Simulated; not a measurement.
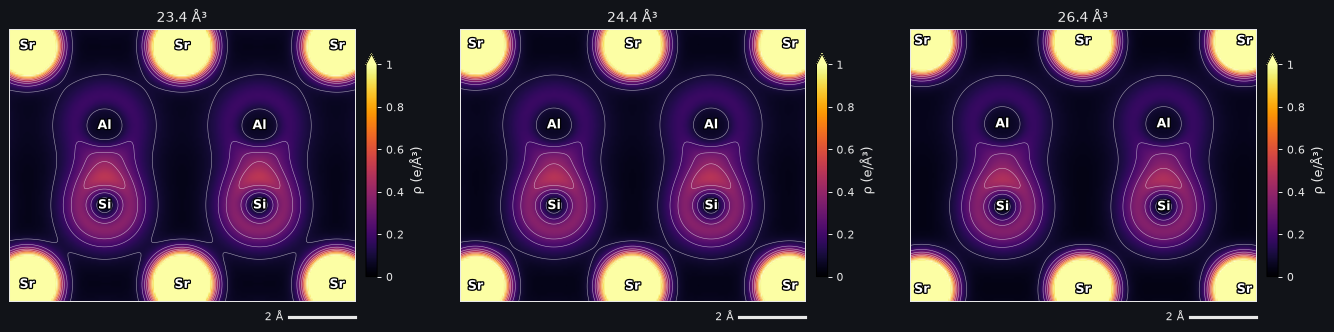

SrAlSi. The valence electron density of cells scaled evenly to different volumes (given per atom above each panel), on the (110) plane of each (indices in the axes of the cell below), at one length scale and on one colour scale.

A structure from a database of computed crystals, not necessarily the ambient phase.

Level of theory: Kohn-Sham DFT of a periodic cell, PBE, built-in PAW.

Core electrons are frozen (PAW), and the valence fields are smoothed inside the atomic spheres.

The largest cell:

```xyz
3
Lattice="4.3331 0.0000 0.0000 -2.1666 3.7526 0.0000 0.0000 0.0000 4.8732" Properties=species:S:1:pos:R:3 pbc="T T T"
Sr    0.0000    0.0000    0.0000
Si    0.0000    2.5017    2.4366
Al    2.1666    1.2509    2.4366
```

| volume (Å³/atom) | Al–Si contact in the plane (Å) | ρ at its midpoint (e/Å³) | pressure (GPa) | 
| --- | --- | --- | --- |
| 23.42 | 2.404 | 0.428 | 4.3 | 
| 24.42 | 2.437 | 0.410 | 1.5 | 
| 25.42 | 2.470 | ? | ? | 
| 26.41 | 2.502 | 0.378 | −2.6 | 

What values belong in the row with question marks?

Answer. Over the known rows ln ρ falls by 1.27 per Å of Al–Si distance (a least-squares line), which gives 0.394 e/Å³ at 2.470 Å; the calculation gives 0.394 e/Å³. For the pressure, a straight line in volume between the neighbouring rows gives −0.6 GPa; the calculation gives −0.8.

Timing: 4 timed runs behind this (PBE single point; inputs of 3 atoms) took 1.7 to 2.3 s of wall time each, on 2 threads of Arm Neoverse V2. Launch command: `dft run input.yaml --threads 2 --pin off --max-ram 5120MiB --backend cpu --events-out ev --progress --plain --runs-dir out`. The hosts were shared, so the times are rough. The program was a development build.
